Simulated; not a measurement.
# TiIn15O24 (cell with a defect): what the fields show

```xyz
40
Lattice="-5.5124 -3.1826 4.8457 5.5124 -3.1826 4.8457 0.0000 6.3652 4.8457" Properties=species:S:1:pos:R:3 pbc="T T T"
Ti    0.0000    0.0000    9.3654
In    0.0056    3.1754    4.4881
In    2.7471   -1.5925    4.4881
In   -2.7527   -1.5828    4.4881
In    0.0000    0.0000   12.4996
In    0.0053    3.1519    7.6205
In    2.7269   -1.5806    7.6205
In   -2.7323   -1.5713    7.6205
In    0.0000    0.0000    5.1995
In   -0.0002   -3.1756   10.0542
In   -2.7501    1.5880   10.0542
In    2.7503    1.5877   10.0542
In    0.0000    0.0000    2.0733
In    0.0283   -3.2244    6.8767
In   -2.8066    1.5877    6.8767
In    2.7783    1.6368    6.8767
O    -1.9509   -0.1674    6.0507
O     3.5530   -0.1615    6.0730
O     0.8143    4.5858    6.0503
O     0.7909    1.3363   10.8609
O     0.8304    1.7732    6.0507
O     0.7619   -1.3531   10.8609
O    -1.9164   -2.9962    6.0730
O     3.5642   -2.9981    6.0503
O     1.1204   -1.6058    6.0507
O    -4.3785   -1.5877    6.0503
O    -1.5527    0.0167   10.8609
O    -1.6366    3.1578    6.0730
O     1.7029    0.1136    8.5603
O    -3.5597    0.2084    8.4619
O    -0.8181   -4.5455    8.4688
O    -0.8021   -1.4379    3.6361
O    -0.9498    1.4180    8.5603
O     4.3456    1.5643    8.4688
O     1.6463    0.0243    3.6361
O     1.5993   -3.1870    8.4619
O    -0.7531   -1.5315    8.5603
O    -0.8442    1.4136    3.6361
O     1.9603    2.9785    8.4619
O    -3.5275    2.9812    8.4688
```

The program warned that a starting moment wasn't kept; spin-polarised, but the moments vanished.

Level of theory: DFT PBEsol, scalar-relativistic, plane waves, PAW.

Core electrons are frozen (PAW), and the valence fields are smoothed inside the atomic spheres.

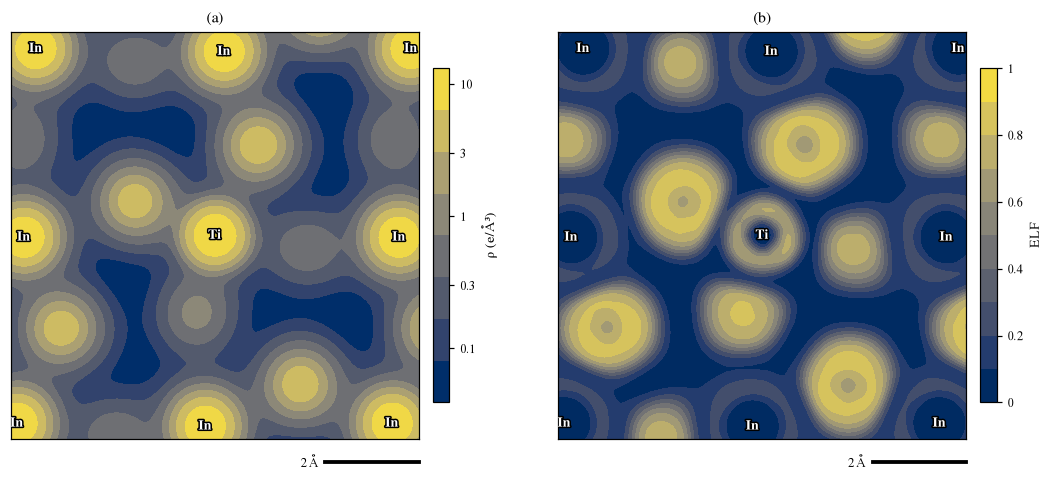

Figure 1. (a) valence pseudo-density; (b) ELF on the (100) plane of the calculation cell.

> Describe what can be read from this map.

Atoms in the plane: Ti and In.
Atoms just off the plane (O, 0.3 Å away) can leave unmarked features too.
Between the atoms the lowest density in this plane is 0.04 e/Å³.
The features right at Ti lie inside the PAW spheres, where the map follows smoothed inner orbitals and isn't to be read closely.

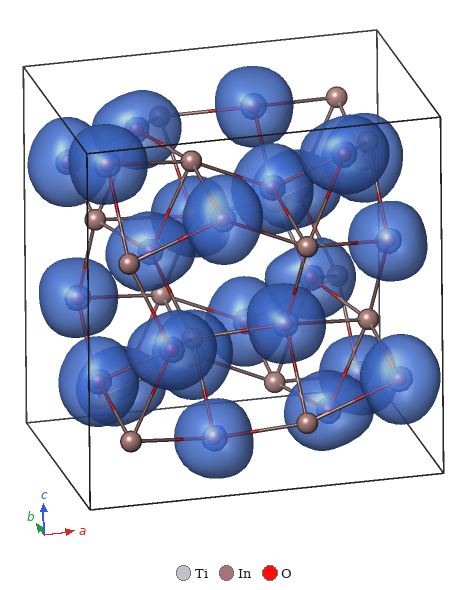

Figure 2. Isosurface of the ELF at 0.6 (blue), seen slightly off an axis. Core shells and regions of very low density are left out. Sticks mark near contacts.

> Where are the electrons localised?

The surface consists of 24 regions wrapped around O (the valence shell of each), counted in one cell of 40 atoms. Regions shared between cells count once. Profiles from the grid: Ti–O (1.89 Å): the ELF peaks at about 0.80 in the valence shell of O, 0.6 Å from its nucleus, and is about 0.25 at the midpoint (no shared electron pair shows on this line). In–O (2.12 Å): the ELF peaks at about 0.80 in the valence shell of O, 0.6 Å from its nucleus, and is about 0.20 at the midpoint (no shared electron pair shows on this line).

> Does the calculation give a band gap?

It has no gap at the Fermi level in this calculation.

Timing: a run of the PBEsol relaxation behind this (40 atoms in its input) needed 3.2 min of wall time on 8 threads of Arm Neoverse V1, with a peak memory of 2.4 GiB. Command: `dft run input.yaml --threads 8 --pin off --max-ram 16384MiB --backend cpu --events-out ev --progress --plain --runs-dir out`. The host was shared, so the time is rough. The program was a development build.
